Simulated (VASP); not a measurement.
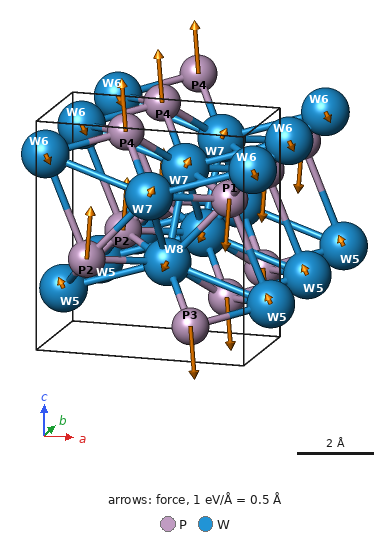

Starting geometry of a crystal of PW (set up in Pnma) with the computed forces as orange arrows. Style: ball-and-stick. Shown: the cell of the calculation, repeated 1 × 3 × 1 with one cell outlined, slightly off an axis.

The run lets cell and atoms move.

Method: VASP 6.6.1, Kohn-Sham DFT of a periodic cell, PBEsol, VASP PAW PBE potentials, recommended.

Input
```
ALGO = Normal
EDIFF = 1E-6
EDIFFG = -0.01
ENCUT = 600
GGA = PS
IBRION = 2
ISIF = 3
ISMEAR = 1
KPAR = 4
LASPH = T
LCHARG = F
LREAL = F
LWAVE = F
NELM = 80
NSW = 90
PREC = Accurate
SIGMA = 0.1
```

Command:
```bash
cat potpaw_PBE.64/P/POTCAR potpaw_PBE.64/W_sv/POTCAR > POTCAR
mpirun -np 4 vasp_std > vasp.out
```

> Is this structure relaxed? If not, where do the atoms go?

It isn't relaxed: the largest force vector, on P atoms, is 2.92 eV/Å. The atoms end up moving mostly along the starting forces (cosine between the two patterns 0.93). The largest moves relative to the cell, 0.36 Å, are those of P1, P2, P3 and P4. P3 goes along [−1 0 −3]. By element the largest moves are P 0.36 Å, W 0.11 Å. The volume changes by −0.6 %, with a 5.717 → 5.689 Å (−0.5 %), b 3.238 → 3.230 Å (−0.2 %), c 6.219 → 6.225 Å (+0.1 %). Among the contacts that change: P1–W5 2.994 → 2.535 Å, P1–P2 3.175 → 2.746 Å, W5–W6 2.713 → 2.849 Å, P1–W6 2.357 → 2.490 Å. Bond angles that change, for instance: W5–P3–W8 137.6° → 122.8°, W5–P3–W7 114.0° → 123.2°, W6–P3–W7 65.5° → 72.3°. The space group stays Pnma (No. 62). Over 18 geometry steps the energy falls by 2.557 eV per cell of the calculation. The largest force component goes from 2.9 to 0.0094 eV/Å. Pressure: 16.21 GPa at the start and 0.00 GPa at the end. At step 1 the optimiser overshot: the energy rose above the start, and later steps came back.

Timing: the PBEsol cell relaxation behind this (8 atoms in its input) took 20 min of wall time on 4 MPI ranks of Intel Xeon 6975P-C (Granite Rapids). The host was shared, so the time is rough.
